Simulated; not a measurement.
Run report: C10HN, single-point calculation (part 2 of 2)

Continued. System: C10HN (slab, 12 atoms in the cell). Method: DFT, PBEsol, plane waves, PAW, spin-polarised; cutoff 80 eV, 11×11×1 k-mesh, Gaussian smearing of 0.05 eV, collinear spins. The structure derives from an entry of the Crystallography Open Database. Some settings of this run were made unusual or wrong on purpose.

Geometry of the input (Å; fractional positions):
```
2.5129  0.0000  0.0000
0.0000  2.5129  0.0000
0.0000  0.0000  27.9961
C  0.0000  0.5000  0.3036
C  0.0000  0.0000  0.3353
C  0.5000  0.0000  0.3671
C  0.5000  0.5000  0.3988
C  0.0000  0.5000  0.4306
C  -0.0000  0.0001  0.4623
C  0.5000  0.0001  0.4940
C  0.5000  0.5003  0.5258
C  -0.0000  0.5017  0.5575
C  0.0000  0.0048  0.5893
N  0.5001  1.0129  0.6194
H  0.5001  0.6437  0.6370
```

**Log, continued**
```
SCF iter   1: F=—  HF=-2720.803845 eV  |F-HF|=—  |Δ(HF+E_count)|=         —  Δρ=1.02e-1 (↑1.02e-1 ↓6.95e-2)  dr2=5.24e1  dr2_m=2.10e0  M=0.131 μB ∫|m|=0.276 μB  β_m=0.30  ethr=3.10e-3  p=0.000 e·Å  D=5.10e-4 V/Å  ΔV_dip=-0.01 eV  dr2_dipole=1.72e1  V_vac-E_F(+/−)=3.40/3.41 eV  ⟨swp⟩=11.2  Hψ=30557  notcnv=0  defer=84
efield: sawtooth ramp at fractional position 0.9503 (placed from the atoms, in the widest stretch of the axis that holds none; the zero of the levels goes with the place), width 0.0400; the density the first Hamiltonian is built on has a dipole p = 0.000 e·Å; the dipole correction subtracts the counter field D = 5.10e-4 V/Å, which shifts the + side's vacuum level by -0.01 eV against the − side's; the planar-averaged density in the ramp window peaks in size at 1.4e-4 e/Å³
preconditioner: auto → LDOS  [metal: Δε(μ)=0.015 eV  Ē_g=16.927 eV  σ=0.050 eV  W_gap=0.17  n_scr=18 (ndim 8)  ℏωp=18.9 eV  f_vac=0.558  D(μ)=1.26/eV (n_scr^D=10)]
spin=Collinear: LDOS preconditioning applied to the charge; magnetization (m = ρ↑ − ρ↓) channel mixes plain (no charge-response kernel on spin).
SCF iter   2: F=—  HF=-2716.079704 eV  |F-HF|=—  |Δ(HF+E_count)|=    4.72e0  Δρ=7.13e-2 (↑7.13e-2 ↓4.84e-2)  dr2=2.88e1  dr2_m=1.08e0  M=0.093 μB ∫|m|=0.218 μB  β_m=0.30  ethr=3.10e-3  p=0.021 e·Å  D=2.18e-2 V/Å  ΔV_dip=-0.61 eV  dr2_dipole=1.06e1  V_vac-E_F(+/−)=4.11/4.71 eV  ⟨swp⟩=2.5  Hψ=9102  notcnv=0  defer=746  κ⁻¹=1.0e0(r=1)
SCF iter   3: F=—  HF=-2711.862569 eV  |F-HF|=—  |Δ(HF+E_count)|=    4.22e0  Δρ=2.20e-2 (↑1.55e-2 ↓2.20e-2)  dr2=7.88e-1  dr2_m=3.72e-1  M=0.067 μB ∫|m|=0.134 μB  β_m=0.30  ethr=3.10e-3  p=0.105 e·Å  D=1.08e-1 V/Å  ΔV_dip=-3.02 eV  dr2_dipole=4.67e-4  V_vac-E_F(+/−)=4.50/7.51 eV  ⟨swp⟩=4.5  Hψ=14104  notcnv=0  defer=813  κ⁻¹=3.2e-3(r=2)
SCF iter   4: F=—  HF=-2711.805089 eV  |F-HF|=—  |Δ(HF+E_count)|=   5.75e-2  Δρ=1.14e-2 (↑1.14e-2 ↓1.08e-2)  dr2=2.92e-1  dr2_m=1.83e-1  M=0.068 μB ∫|m|=0.122 μB  β_m=0.30  ethr=1.71e-3  p=0.111 e·Å  D=1.14e-1 V/Å  ΔV_dip=-3.19 eV  dr2_dipole=1.49e-1  V_vac-E_F(+/−)=4.07/7.25 eV  ⟨swp⟩=3.2  Hψ=8722  notcnv=0  defer=812  κ⁻¹=1.7e-3(r=3)
SCF iter   5: F=—  HF=-2711.888701 eV  |F-HF|=—  |Δ(HF+E_count)|=   8.36e-2  Δρ=8.40e-3 (↑7.68e-3 ↓8.40e-3)  dr2=2.58e-2  dr2_m=1.02e-1  M=0.042 μB ∫|m|=0.081 μB  β_m=0.30  ethr=6.35e-4  p=0.124 e·Å  D=1.27e-1 V/Å  ΔV_dip=-3.56 eV  dr2_dipole=1.06e-3  V_vac-E_F(+/−)=3.83/7.40 eV  ⟨swp⟩=2.9  Hψ=4887  notcnv=0  defer=810  κ⁻¹=1.4e-4(r=4)
SCF iter   6: F=—  HF=-2711.934322 eV  |F-HF|=—  |Δ(HF+E_count)|=   4.56e-2  Δρ=6.00e-3 (↑6.00e-3 ↓5.79e-3)  dr2=1.67e-2  dr2_m=5.51e-2  M=0.023 μB ∫|m|=0.060 μB  β_m=0.30  ethr=5.62e-5  p=0.120 e·Å  D=1.23e-1 V/Å  ΔV_dip=-3.45 eV  dr2_dipole=4.34e-3  V_vac-E_F(+/−)=3.94/7.39 eV  ⟨swp⟩=2.4  Hψ=7461  notcnv=0  defer=806  κ⁻¹=3.1e-5(r=5)
SCF iter   7: F=—  HF=-2711.960795 eV  |F-HF|=—  |Δ(HF+E_count)|=   2.65e-2  Δρ=4.32e-3 (↑4.26e-3 ↓4.32e-3)  dr2=6.18e-3  dr2_m=2.95e-2  M=0.015 μB ∫|m|=0.045 μB  β_m=0.32  ethr=3.63e-5  p=0.121 e·Å  D=1.24e-1 V/Å  ΔV_dip=-3.46 eV  dr2_dipole=2.44e-4  V_vac-E_F(+/−)=3.98/7.45 eV  ⟨swp⟩=3.8  Hψ=6429  notcnv=0  defer=805
Mixer restart at iter 7: flushing history
spin-set hold released at iteration 7 (site moments contracting): the magnetisation degrees of freedom join the quasi-Newton model from the next iteration; the mixer history was flushed
SCF iter   8: F=—  HF=-2711.972331 eV  |F-HF|=—  |Δ(HF+E_count)|=   1.15e-2  Δρ=3.07e-3 (↑3.03e-3 ↓3.07e-3)  dr2=5.13e-3  dr2_m=1.49e-2  M=0.013 μB ∫|m|=0.036 μB  β_m=0.65  ethr=1.34e-5  p=0.121 e·Å  D=1.24e-1 V/Å  ΔV_dip=-3.47 eV  dr2_dipole=3.28e-4  V_vac-E_F(+/−)=3.99/7.46 eV  ⟨swp⟩=2.2  Hψ=5261  notcnv=0  defer=799
density mixer auto → msr1: a metal under ldos (density of states about μ 0.50 of a free-electron gas's, 18 screened modes)
SCF iter   9: F=—  HF=-2711.981866 eV  |F-HF|=—  |Δ(HF+E_count)|=   9.53e-3  Δρ=2.53e-4 (↑2.53e-4 ↓2.28e-4)  dr2=2.80e-3  dr2_m=1.42e-5  M=0.015 μB ∫|m|=0.016 μB  β_m=0.82  ethr=1.11e-5  p=0.123 e·Å  D=1.25e-1 V/Å  ΔV_dip=-3.51 eV  dr2_dipole=3.30e-4  V_vac-E_F(+/−)=3.98/7.50 eV  ⟨swp⟩=3.7  Hψ=8462  notcnv=0  defer=799
SCF iter  10: F=—  HF=-2711.981785 eV  |F-HF|=—  |Δ(HF+E_count)|=   8.08e-5  Δρ=2.10e-4 (↑2.10e-4 ↓1.79e-4)  dr2=1.78e-3  dr2_m=5.32e-6  M=0.021 μB ∫|m|=0.022 μB  β_m=0.72  ethr=6.08e-6  p=0.122 e·Å  D=1.25e-1 V/Å  ΔV_dip=-3.50 eV  dr2_dipole=4.83e-4  V_vac-E_F(+/−)=4.01/7.53 eV  ⟨swp⟩=2.3  Hψ=5601  notcnv=0  defer=789
SCF iter  11: F=—  HF=-2711.981720 eV  |F-HF|=—  |Δ(HF+E_count)|=   6.45e-5  Δρ=1.74e-4 (↑1.74e-4 ↓1.24e-4)  dr2=1.05e-3  dr2_m=1.05e-5  M=0.029 μB ∫|m|=0.029 μB  β_m=0.64  ethr=3.87e-6  p=0.125 e·Å  D=1.28e-1 V/Å  ΔV_dip=-3.58 eV  dr2_dipole=8.46e-5  V_vac-E_F(+/−)=3.97/7.55 eV  ⟨swp⟩=2.3  Hψ=5274  notcnv=0  defer=789
SCF iter  12: F=—  HF=-2711.981805 eV  |F-HF|=—  |Δ(HF+E_count)|=   8.46e-5  Δρ=1.51e-4 (↑1.51e-4 ↓1.21e-4)  dr2=4.81e-5  dr2_m=2.82e-5  M=0.049 μB ∫|m|=0.050 μB  β_m=0.82  ethr=2.28e-6  p=0.126 e·Å  D=1.29e-1 V/Å  ΔV_dip=-3.61 eV  dr2_dipole=1.89e-5  V_vac-E_F(+/−)=3.98/7.60 eV  ⟨swp⟩=3.2  Hψ=6474  notcnv=0  defer=789
SCF iter  13: F=—  HF=-2711.981952 eV  |F-HF|=—  |Δ(HF+E_count)|=   1.47e-4  Δρ=1.46e-4 (↑1.46e-4 ↓1.39e-4)  dr2=2.46e-5  dr2_m=3.15e-5  M=0.065 μB ∫|m|=0.066 μB  β_m=0.91  ethr=1.04e-7  p=0.126 e·Å  D=1.29e-1 V/Å  ΔV_dip=-3.62 eV  dr2_dipole=1.09e-6  V_vac-E_F(+/−)=3.97/7.61 eV  ⟨swp⟩=3.6  Hψ=9151  notcnv=0  defer=791
SCF iter  14: F=—  HF=-2711.982031 eV  |F-HF|=—  |Δ(HF+E_count)|=   7.87e-5  Δρ=1.44e-4 (↑1.44e-4 ↓1.40e-4)  dr2=6.66e-6  dr2_m=3.23e-5  M=0.077 μB ∫|m|=0.078 μB  β_m=0.95  ethr=5.35e-8  p=0.126 e·Å  D=1.29e-1 V/Å  ΔV_dip=-3.62 eV  dr2_dipole=2.50e-7  V_vac-E_F(+/−)=3.97/7.60 eV  ⟨swp⟩=3.8  Hψ=8021  notcnv=0  defer=791
SCF iter  15: F=—  HF=-2711.982157 eV  |F-HF|=—  |Δ(HF+E_count)|=   1.26e-4  Δρ=1.14e-4 (↑1.09e-4 ↓1.14e-4)  dr2=2.90e-6  dr2_m=2.01e-5  M=0.094 μB ∫|m|=0.095 μB  β_m=0.62  ethr=1.45e-8  p=0.126 e·Å  D=1.29e-1 V/Å  ΔV_dip=-3.62 eV  dr2_dipole=1.10e-6  V_vac-E_F(+/−)=3.97/7.60 eV  ⟨swp⟩=4.1  Hψ=8665  notcnv=0  defer=791
SCF iter  16: F=—  HF=-2711.982239 eV  |F-HF|=—  |Δ(HF+E_count)|=   8.23e-5  Δρ=3.57e-5 (↑3.33e-5 ↓3.57e-5)  dr2=2.15e-6  dr2_m=1.83e-6  M=0.107 μB ∫|m|=0.109 μB  β_m=0.87  ethr=6.31e-9  p=0.126 e·Å  D=1.29e-1 V/Å  ΔV_dip=-3.61 eV  dr2_dipole=4.94e-7  V_vac-E_F(+/−)=3.97/7.59 eV  ⟨swp⟩=4.7  Hψ=9870  notcnv=0  defer=781
SCF iter  17: F=—  HF=-2711.982245 eV  |F-HF|=—  |Δ(HF+E_count)|=   6.12e-6  Δρ=8.42e-6 (↑8.42e-6 ↓6.17e-6)  dr2=8.02e-7  dr2_m=6.31e-8  M=0.110 μB ∫|m|=0.113 μB  β_m=0.81  ethr=4.67e-9  p=0.126 e·Å  D=1.29e-1 V/Å  ΔV_dip=-3.61 eV  dr2_dipole=2.51e-7  V_vac-E_F(+/−)=3.97/7.59 eV  ⟨swp⟩=4.3  Hψ=8455  notcnv=0  defer=781
SCF iter  18: F=—  HF=-2711.982244 eV  |F-HF|=—  |Δ(HF+E_count)|=   1.06e-6  Δρ=1.54e-5 (↑1.54e-5 ↓1.48e-5)  dr2=4.15e-8  dr2_m=3.68e-7  M=0.109 μB ∫|m|=0.111 μB  β_m=0.74  ethr=2.17e-10  p=0.126 e·Å  D=1.29e-1 V/Å  ΔV_dip=-3.61 eV  dr2_dipole=1.28e-8  V_vac-E_F(+/−)=3.97/7.59 eV  ⟨swp⟩=18.9  Hψ=36067  notcnv=0
SCF iter  19: F=—  HF=-2711.982245 eV  |F-HF|=—  |Δ(HF+E_count)|=   1.05e-6  Δρ=3.36e-6 (↑3.36e-6 ↓2.70e-6)  dr2=7.81e-9  dr2_m=1.46e-8  M=0.110 μB ∫|m|=0.113 μB  β_m=0.77  ethr=9.03e-11  p=0.126 e·Å  D=1.29e-1 V/Å  ΔV_dip=-3.61 eV  dr2_dipole=1.22e-9  V_vac-E_F(+/−)=3.97/7.59 eV  ⟨swp⟩=8.5  Hψ=20681  notcnv=0
SCF iter  20: F=—  HF=-2711.982245 eV  |F-HF|=—  |Δ(HF+E_count)|=   3.70e-8  Δρ=7.51e-7 (↑7.51e-7 ↓5.01e-7)  dr2=1.56e-9  dr2_m=5.72e-10  M=0.110 μB ∫|m|=0.113 μB  β_m=0.82  ethr=1.70e-11  p=0.126 e·Å  D=1.29e-1 V/Å  ΔV_dip=-3.61 eV  dr2_dipole=2.00e-10  V_vac-E_F(+/−)=3.97/7.59 eV  ⟨swp⟩=5.0  Hψ=12247  notcnv=0
SCF iter  21: F=—  HF=-2711.982245 eV  |F-HF|=—  |Δ(HF+E_count)|=   1.26e-9  Δρ=3.48e-7 (↑3.48e-7 ↓2.31e-7)  dr2=3.22e-10  dr2_m=1.22e-10  M=0.110 μB ∫|m|=0.113 μB  β_m=0.79  ethr=3.39e-12  p=0.126 e·Å  D=1.29e-1 V/Å  ΔV_dip=-3.61 eV  dr2_dipole=1.66e-11  V_vac-E_F(+/−)=3.97/7.59 eV  ⟨swp⟩=3.5  Hψ=10106  notcnv=0
SCF iter  22: F=-2711.982245 eV  HF=-2711.982245 eV  |F-HF|=1.86e-11  |Δ(HF+E_count)|=  2.76e-10  Δρ=1.18e-7 (↑1.18e-7 ↓6.49e-8)  dr2=4.36e-11  dr2_m=1.08e-11  M=0.110 μB ∫|m|=0.113 μB  ethr=1.00e-12  p=0.126 e·Å  D=1.29e-1 V/Å  ΔV_dip=-3.61 eV  dr2_dipole=3.56e-12  V_vac-E_F(+/−)=3.97/7.59 eV  ⟨swp⟩=3.0  Hψ=7699  notcnv=0
WARN: efield: at this solve's end the planar-averaged density reaches 2.35e-4 e/Å³ inside the ramp window [0.9146, 0.0260] (bound 1e-5 e/Å³); by the running means of the window's planes the mean density over a ramp is at most 2.08e-4 e/Å³, which is held to the bound (the quickstart, § The vacuum guard, A window that rings); the window's nearer edge stands 7.77 Å from this solve's nearest atom along the axis. Its work functions, free energy, forces, stress, dipole, levels and responses can be off, and this figure does not tell by how much. The cell may have no vacuum along `efield.axis`. A short vacuum, a low `basis.ecutwfc` or `basis.ecutrho_ratio` and negative occupations (`scf.occupations.method`) can put density there. See the manual's quickstart, § The vacuum guard
SCF 1 converged in 22 iterations: F = -2711.982245 eV  dr2 = 4.36e-11
  greatest PAW one-centre occupation: 0.917 electrons in one spin orbital (limit 2), on the N atom at site 10 (counted from 0), in its partial waves of l = 0
```

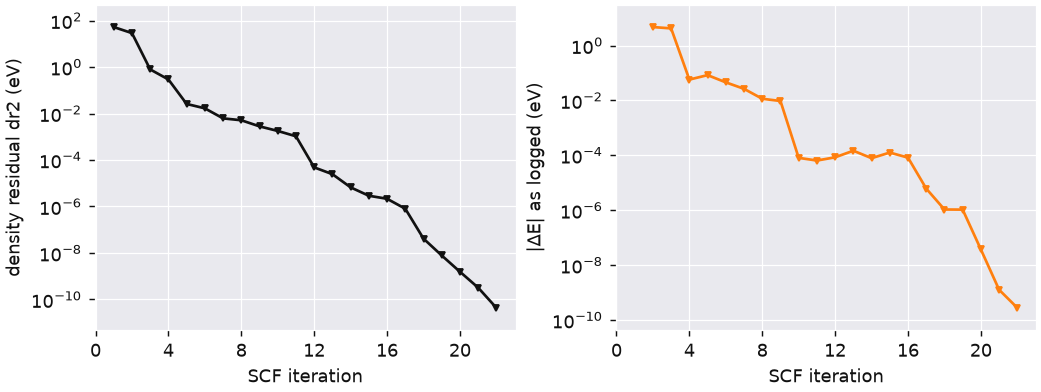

*Convergence of the self-consistent field: density residual dr2 and size of the energy change against the SCF iteration.*

The residual falls at every step.

```
SCF converged after 22 iterations
Magnetization: 0.1101 μB (23.0551 up, 22.9449 down)
Absolute magnetization: 0.1126 μB (∫|ρ↑−ρ↓|, with the PAW one-centre terms)
Spin contamination: 0.0005 ħ² per cell (⟨S²⟩ above its minimum at these occupations)
Per-site moments (μB) at R_I (Å): [(0.015745473411199928, 0.6347733710839467), (0.008129412595239421, 0.6347733704172003), (0.00455614060612442, 0.6347733704172003), (0.00256744717943198, 0.6347733710839464), (0.0012780002517149335, 0.6347733710839464), (0.000567252937201157, 0.6345182468324114), (0.0003484927972919172, 0.6345182468324114), (0.00020086338452007655, 0.6344207271092634), (0.00010423936011205293, 0.6328224209812746), (-4.0394539831215734e-6, 0.6239766341289723), (2.5979309476939135e-5, 0.4334664851148848), (-6.85250198279049e-6, 0.4334664851148848)]
Free energy (F): -2711.982245 eV
Harris-Foulkes:  -2711.982245 eV  (|F-HF|=1.86e-11)
Internal energy: -2711.980720 eV  (E = F + TS)
E sigma→0 (E₀):  -2711.981483 eV
Entropy (-TS):   -0.001526 eV (-0.127 meV/atom)
Fermi energy:    2.819011 eV
Dipole field:    D = 0.129063 V/Å  (p = 0.126094 e·Å, saw-weighted, corrected)
Work function:   Φ+ = 3.9708 eV (in doubt: plateau slope 5.0e-2 eV/Å)   Φ− = 7.5908 eV (in doubt: plateau slope 4.2e-2 eV/Å)
Levels:          The Fermi level and band energies are counted from a zero that moves with the ramp; work functions are not
Vacuum region:   at the solve's end the planar-averaged density reaches 2.35e-4 e/Å³ inside the ramp window [0.9146, 0.0260] (bound 1e-5 e/Å³); by the running means of the window's planes the mean density over a ramp is at most 2.08e-4 e/Å³, which is held to the bound (the quickstart, § The vacuum guard, A window that rings)
--- Per-component energies (eV) ---
  E_band       = -396.117244
  E_kinetic    = 977.581250
  E_local      = -57890.143969  (includes V_loc(G=0)·N_el)
  E_nonlocal   = 219.630020
  E_hartree    = 28513.913773
  E_xc         = -565.843314
  E_vxc        = -708.869682  (∫ρ·V_xc dr)
  E_paw        = -1021.242945  (= ΣΔE_a)
  E_vpaw       = -21.940846  (= ΣTr[D̂ρ^β])
  E_aug_tail   = -0.375210  (compensation charges beyond the density's cutoff)
  E_efield     = 0.008137  (sawtooth field / dipole correction)
  E_vefield    = 0.173311  (∫n·V_field dr)
  E_ewald      = 27054.252435
  E_core_change = 0.239104  (= ΣΔE_core)
  E_smearing   = -0.001526  (= −TS)
  E_closure    = -0.000000  (closes the sum)
  Σ components = -2711.982245   (vs F -2711.982245, Δ=0.00e0)
--- Forces (eV/Å), atoms counted from 1 ---
  atom   1  C      0.00000008     0.02472390    -1.94257521
  atom   2  C      0.00000771    -0.04908963    -1.32015783
  atom   3  C     -0.00001435     0.04128927     0.03800452
  atom   4  C      0.00000054    -0.02277630     0.20633598
  atom   5  C     -0.00003159     0.01718065     0.08356494
  atom   6  C      0.00033418    -0.03175813    -0.02618311
  atom   7  C     -0.00010109     0.02053385    -0.02231797
  atom   8  C     -0.00121131    -0.18651940    -0.18115155
  atom   9  C      0.00245413     0.47599843     0.72414372
  atom  10  C      0.00597054    -1.62929141    -2.66630476
  atom  11  N     -0.00739583     9.27067962     1.35757775
  atom  12  H     -0.00002036    -7.92742817     3.74648830
  max |Σ_I F_I| component: 3.54e-3 eV/Å
--- Band table (eV; the first three rows and the last of 122) ---
  k-point 0 ↑: bands = ["-26.4460", "-23.3827", "-22.0534", "-20.2085", "-17.8428", "-15.0838", "-11.7340", "-7.9420", "-5.9480", "-5.1479", "-4.6356", "-4.1696", "-3.6596", "-2.6704", "-2.6186", "-1.9254", "-0.3966", "-0.0254", "0.2648", "1.6683", "2.1380", "2.5901", "2.8640", "3.2858", "3.8772", "4.4697", "5.1233", "5.3914", "6.1829", "6.8985", "7.7194", "7.9428", "8.9247", "9.1136", "9.4575", "10.0400"]
  k-point 1 ↑: bands = ["-26.3414", "-23.2298", "-21.9063", "-20.0618", "-17.7135", "-14.9095", "-11.5751", "-8.1178", "-5.9075", "-5.8651", "-5.4799", "-4.2841", "-4.0430", "-3.2600", "-2.6231", "-2.5085", "-0.7858", "-0.5250", "-0.2617", "1.4232", "1.6120", "2.1001", "2.9916", "3.3913", "4.3960", "5.1325", "5.6918", "6.2777", "6.5074", "7.3745", "8.1842", "8.5030", "9.2448", "9.4466", "9.5141", "10.3239"]
  k-point 2 ↑: bands = ["-26.0167", "-22.7708", "-21.4459", "-19.6373", "-17.3071", "-14.1895", "-11.5651", "-9.2067", "-7.5089", "-7.0083", "-5.6083", "-5.4247", "-4.9274", "-3.5090", "-3.3737", "-2.2947", "-1.9584", "-1.1305", "-0.2942", "0.0433", "1.4626", "1.4818", "2.5364", "3.6033", "5.3451", "6.0767", "6.9806", "7.4530", "8.3832", "8.8235", "9.3603", "9.7187", "9.7578", "9.8348", "10.4447", "10.7945"]
  k-point 60 ↓: bands = ["-23.7163", "-19.7172", "-18.9953", "-18.3613", "-17.7900", "-16.2696", "-13.3816", "-12.6641", "-11.5071", "-10.3878", "-8.0350", "-7.3896", "-5.1437", "-4.6952", "-2.6195", "-2.2564", "-1.7223", "-1.4058", "-1.1156", "-0.6086", "0.7641", "1.4399", "2.4212", "3.6230", "6.9322", "8.0184", "9.1206", "9.6340", "10.1120", "10.4848", "10.9182", "11.3229", "11.5586", "11.7288", "11.9300", "12.3184"]
```

**Outcome**

```csv
quantity,value
outcome,converged
electrons treated,46
free energy,−2711.9822 eV
Fermi energy,2.819 eV
gap on the k-point mesh,none (metallic)
net moment of the cell,0.11 μB
integrated absolute moment,0.11 μB
largest force (length of the vector),9.370 eV/Å
wall time,2.4 s (CPU time 9 s)
peak memory,0.37 GiB
```

**Diagnosis**

This input holds a deliberate fault: a cutoff far too low (`basis.ecutwfc`). The plane-wave basis is far from complete, so energies, forces and above all the stress are wrong. The program still converged; that alone doesn't make its numbers results for the intended system. The program warns: the cutoff is below the recommended one; the density in the vacuum is higher than it should be, so vacuum levels may be off.

Hardware used: 4 threads of AMD EPYC 9R45 (Zen 5). The host was shared, and the program was a development build.
